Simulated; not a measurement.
# Al2O3 (R3m): relaxation of cell and atoms with PBEsol

Aim: the relaxation of cell and atoms of Al2O3 with PBEsol.

All numbers are computed with an electronic-structure code; they aren't measurements. Logs are shortened: lines on timing, memory, paths and dates and some standing lists are left out, and cuts for length are marked.

### 1 Starting point

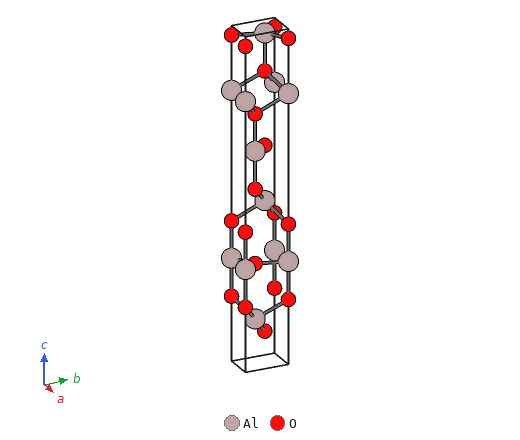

The structure, seen slightly off an axis (aluminium light grey, oxygen red).

Measurements of this composition are mostly on another form, of space group No. 167.

### 2 Relaxation of cell and atoms, PBEsol

Contents of input.yaml:

```yaml
crystal:
  lattice:
    - [1.500843248, 0.8665122532, 5.76671378]
    - [-1.500843248, 0.8665122532, 5.76671378]
    - [0.0, -1.7330245065, 5.76671378]
  atoms:
    - { symbol: Al, position: [0.30673961, 0.30673961, 0.30673961] }
    - { symbol: Al, position: [0.80706128, 0.80706128, 0.80706128] }
    - { symbol: O, position: [0.19349481, 0.19349481, 0.19349481] }
    - { symbol: O, position: [0.41787587, 0.41787587, 0.41787587] }
    - { symbol: O, position: [0.97182741, 0.97182741, 0.97182741] }
hamiltonian:
  xc: pbesol
  pseudopotentials: { kind: paw }
kpoints:
  mp_grid: { grid: [10, 10, 10] }
scf:
  occupations: { method: fermi_dirac, width: 0.05 }
output:
  forces: true
  stress: true
  eigenvalues: true
relax:
  f_tol: 0.01
  max_steps: 40
  cell: { stress_tol: 0.05 }
```

Potentials or basis: built-in PAW.

Launch:

```console
dft run input.yaml --threads 2 --pin off --max-ram 5632MiB --backend cpu --events-out ev --progress --plain --runs-dir out
```

What it wrote:

```text
Warning: RAYON_NUM_THREADS=2 ignored (pool sized by the plan → 2); use --threads N
basis.fft_grid_basis auto: the FFT boxes are laid along the combinations [[1, 0, -1], [0, 1, -1], [0, 0, 1]] of the cell's own vectors, 3.002, 3.002 and 6.021 Å long. The dense box has 24×24×45 points. Along the cell's own vectors, as sized, it would have 45×45×45, 3.52 times as many. Of the 6 symmetry operations that the crystal satisfies within crystal.symmetry.tolerance (time reversal apart; of a slab, those that keep its plane) the dense box along the cell's own vectors carries 6, and the one as laid loses 4 of those. basis.fft_grid_basis: typed keeps the cell's own vectors: state it where this run's energies or levels are differenced outside the engine with another run's, or held beside a run that keeps those vectors.
Engine: dft, x86_64-unknown-linux-gnu
Pseudopotentials: kind: paw
Pseudopotential: Al, paw, valence charge 3, recommended cutoff 420 eV (normal), Al.paw
Pseudopotential: O, paw, valence charge 6, recommended cutoff 420 eV (normal), O.paw
Functional definition: PBEsol
  exchange = pbesol_x
  correlation = pbesol_c
Crystal: 5 atoms, lattice volume = 44.998 Å³
Basis set: ecut = 420 eV, 841 PW (Γ), FFT grids on a1−a3, a2−a3, a3, exchange–correlation on 48×48×90 points (8 copies of the dense FFT grid, shifted against one another)
Bands: 17, of which v1, the nominal top of the filled ones, is band 12 counted from 1 (11 counted from 0)
Symmetry: 6 space group operations
Space group: R3m (ITA 160), of the structure as read, at distance tolerance 3.6e-5 Å
k-points: 116 of 1000 (time reversal used)
Non-local potential: Al, projectors of the file, l = 0: 2, l = 1: 2, l = 2: 1
Non-local potential: O, projectors of the file, l = 0: 2, l = 1: 2, l = 2: 1
PAW form: soft (Blöchl's): semilocal exchange-correlation on the pseudo side does not see the compensation charge
PAW frozen core: Al, regenerated for the run's functional, and the local potential with it (the file was generated under x = pbe(κ = 0.804, μ = 0.2195149727645171), c = pbe(β = 0.06672455060314922))
PAW frozen core: O, regenerated for the run's functional, and the local potential with it (the file was generated under x = pbe(κ = 0.804, μ = 0.2195149727645171), c = pbe(β = 0.06672455060314922))
PAW one-centre angular grid: Al, 110 points (default); XC on 64 Gauss nodes
PAW one-centre angular grid: O, 110 points (default); XC on 64 Gauss nodes
Initial density: superposition of atomic densities (neutral atoms: chi_scale 0, normalization atom), corrected by the library's trained network
Initial wavefunctions: pseudopotential atomic-orbital guess
Functional: x = pbesol(κ = 0.804, μ = 0.12345679012345678), c = pbesol(β = 0.046)
SCF iter   1: F=—  HF=-2738.900335 eV  |F-HF|=—  |Δ(HF+E_count)|=         —  Δρ=1.42e-2  dr2=7.08e-2  ethr=1.77e-3  ⟨swp⟩=5.8  Hψ=11358  notcnv=0
preconditioner: auto → none  [insulator: Δε(μ)=4.047 eV  Ē_g=16.546 eV  σ=0.050 eV  W_gap=1.00  n_scr=10 (ndim 8)  ℏωp=27.1 eV  f_vac=0.000  D(μ)=0.00/eV (n_scr^D=0)  ε∞_Penn≈3.7]
SCF iter   2: F=—  HF=-2738.879711 eV  |F-HF|=—  |Δ(HF+E_count)|=   2.06e-2  Δρ=1.71e-3  dr2=1.37e-3  ethr=2.95e-4  ⟨swp⟩=2.9  Hψ=4581  notcnv=0  defer=110
SCF iter   3: F=—  HF=-2738.879526 eV  |F-HF|=—  |Δ(HF+E_count)|=   1.86e-4  Δρ=6.80e-4  dr2=1.15e-4  ethr=5.73e-6  ⟨swp⟩=2.7  Hψ=2988  notcnv=0  defer=116
SCF iter   4: F=—  HF=-2738.879541 eV  |F-HF|=—  |Δ(HF+E_count)|=   1.58e-5  Δρ=8.05e-5  dr2=2.23e-6  ethr=4.81e-7  ⟨swp⟩=2.0  Hψ=2979  notcnv=0  defer=114
SCF iter   5: F=—  HF=-2738.879513 eV  |F-HF|=—  |Δ(HF+E_count)|=   2.84e-5  Δρ=1.47e-5  dr2=4.68e-8  ethr=9.28e-9  ⟨swp⟩=2.0  Hψ=2894  notcnv=0  defer=113
SCF iter   6: F=-2738.879513 eV  HF=-2738.879513 eV  |F-HF|=1.82e-9  |Δ(HF+E_count)|=   5.86e-9  Δρ=4.19e-6  dr2=4.82e-9  ethr=1.95e-10  ⟨swp⟩=6.0  Hψ=9829  notcnv=0
SCF 1 converged in 6 iterations: F = -2738.879513 eV  dr2 = 4.82e-9
relax step   1: F+E_penalty+E_count = -2738.87951296 eV  Δ(F+E_penalty+E_count) = +0.000e0 eV  max|allowed force component| = 6.124e-2 eV/Å  Δτ_max = 0.0000 Å  P = +2.534 GPa  Ω = 44.998 Å³  (6 SCF iters, dr2 threshold 1.00e-7 eV, accepted)
Crystal: 5 atoms, lattice volume = 45.206 Å³
[... 87 lines left out ...]
SCF converged after 8 iterations
Free energy (F): -2738.884036 eV
Harris-Foulkes:  -2738.884036 eV  (|F-HF|=4.55e-13)
Internal energy: -2738.884036 eV  (E = F + TS)
E sigma→0 (E₀):  -2738.884036 eV
Fermi energy:    9.655775 eV
--- Per-component energies (eV) ---
  E_band       = 15.021653
  E_kinetic    = 586.875451
  E_local      = -1034.754009  (includes V_loc(G=0)·N_el)
  E_nonlocal   = 163.668509
  E_hartree    = 380.357279
  E_xc         = -301.952724
  E_vxc        = -344.991520  (∫ρ·V_xc dr)
  E_paw        = -1368.384967  (= ΣΔE_a)
  E_vpaw       = -116.498919  (= ΣTr[D̂ρ^β])
  E_aug_tail   = 0.007583  (compensation charges beyond the density's cutoff)
  E_ewald      = -1164.845299
  E_core_change = 0.144142  (= ΣΔE_core)
  E_smearing   = -0.000000  (= −TS)
  E_closure    = -0.000000  (closes the sum)
  Σ components = -2738.884036   (vs F -2738.884036, Δ=0.00e0)
--- Forces (eV/Å), atoms counted from 1 ---
  atom   1  Al     0.00000000    -0.00000000     0.00015025
  atom   2  Al     0.00000000     0.00000000    -0.00012452
  atom   3  O      0.00000000    -0.00000000     0.00029870
  atom   4  O      0.00000000    -0.00000000     0.00016956
  atom   5  O      0.00000000     0.00000000    -0.00049552
  max |Σ_I F_I| component: 1.53e-6 eV/Å
--- Stress (GPa, compression-positive) ---
        0.004322       0.000000       0.000000
        0.000000       0.004322      -0.000000
        0.000000      -0.000000       0.007880
  P = ⅓ Tr σ = 0.0055 GPa (0.055 kbar)
--- Band table (eV; the first three rows and the last of 116) ---
  k-point 0: bands = ["-12.0910", "-10.3345", "-9.2089", "2.5700", "3.1551", "3.7574", "3.7574", "5.6922", "5.6922", "6.5823", "6.5823", "7.6096", "11.6804", "15.1025", "15.2629", "19.8944", "19.8944"]
  k-point 1: bands = ["-11.9879", "-10.2787", "-9.1673", "2.3049", "3.0752", "3.6932", "3.7602", "5.5091", "5.5696", "6.2030", "6.5930", "7.4727", "12.2551", "15.3655", "15.5572", "19.5068", "20.2009"]
  k-point 2: bands = ["-11.6997", "-10.1237", "-9.0710", "1.6934", "2.7599", "3.5319", "3.6533", "4.9041", "5.2882", "5.8501", "6.5870", "7.1422", "13.3799", "15.6284", "16.3848", "18.8453", "19.5813"]
  k-point 115: bands = ["-11.8294", "-10.9850", "-8.7521", "1.5562", "3.7421", "3.7421", "5.4247", "5.7682", "5.7682", "5.7920", "6.5201", "6.5201", "13.1756", "13.8888", "15.0795", "19.8242", "19.8242"]
--- Relaxed structure (5 steps of the walk, 5 accepted, 2 SCFs on fresh bases) ---
  F+E_penalty+E_count = -2738.88403586 eV   max|allowed force component| = 4.952e-4 eV/Å   (the final SCF, on the basis selected at the relaxed cell)
  cell:  # Å, volume = 45.4786 Å³
    - [1.5078354071206814, 0.870549178178085, 5.774421743326372]
    - [-1.5078354071206814, 0.870549178178085, 5.774421743326372]
    - [-5.975849379804099e-19, -1.7410983564062363, 5.774421743318824]
  atoms:
    - { symbol: Al, position: [0.3067139220241809, 0.3067139220241809, 0.30671392202418085] }
    - { symbol: Al, position: [0.8070615700509908, 0.8070615700509908, 0.8070615700509908] }
    - { symbol: O, position: [0.19354374052498213, 0.19354374052498213, 0.1935437405249821] }
    - { symbol: O, position: [0.41788300125155736, 0.41788300125155736, 0.4178830012515573] }
    - { symbol: O, position: [0.971796746148289, 0.971796746148289, 0.9717967461482889] }
```

Wall time 42 s (2 threads of Intel Xeon at 2.70GHz, shared host); peak memory 0.43 GiB.

What came out:

```yaml
Free_energy: -2738.8840 eV
Relaxed_volume: 9.10 Å³/atom
Relaxed_cell: a = 6.031 Å, b = 6.031 Å, c = 6.031 Å, α = 28.96°, β = 28.96°, γ = 28.96°
Space_group_after_relaxing: R3m (No. 160)
Energy_gained_by_relaxing: 0.9 meV/atom
Ionic_steps: 7
Pressure_after_relaxing: 0.0 GPa
Band_gap_on_the_k_mesh: 4.07 eV, direct
```

Step by step:
```
step  energy change (eV)  largest force (eV/Å)  volume (Å³)
   1              0.0000                0.0612        45.00
   2             -0.0017                0.0470        45.21
   3             -0.0016                0.0035        45.46
   4             -0.0016                0.0018        45.46
   5             -0.0045                0.0019        45.46
   6             -0.0044                0.0005        45.48
   7             -0.0045                0.0005        45.48
```

Final structure:
```cif
data_structure
_symmetry_space_group_name_H-M 'P 1'
_symmetry_Int_Tables_number 1
_cell_length_a 6.0312
_cell_length_b 6.0312
_cell_length_c 6.0312
_cell_angle_alpha 28.956
_cell_angle_beta 28.956
_cell_angle_gamma 28.956
_cell_volume 45.48
loop_
_atom_site_label
_atom_site_type_symbol
_atom_site_fract_x
_atom_site_fract_y
_atom_site_fract_z
_atom_site_occupancy
Al1 Al 0.30671 0.30671 0.30671 1
Al2 Al 0.80706 0.80706 0.80706 1
O1 O 0.19354 0.19354 0.19354 1
O2 O 0.41788 0.41788 0.41788 1
O3 O 0.97180 0.97180 0.97180 1
```

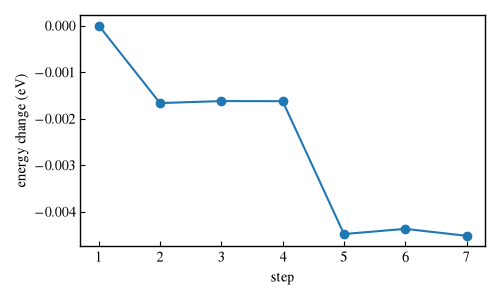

Energy along the run.

Caveat: the plane-wave basis is chosen anew once the cell has moved, so the energies of steps on either side of that aren't comparable; the pressure holds a Pulay correction of +0.9 GPa for the finite cutoff. A hybrid or GW would open this gap; PBEsol tends to underestimate it.
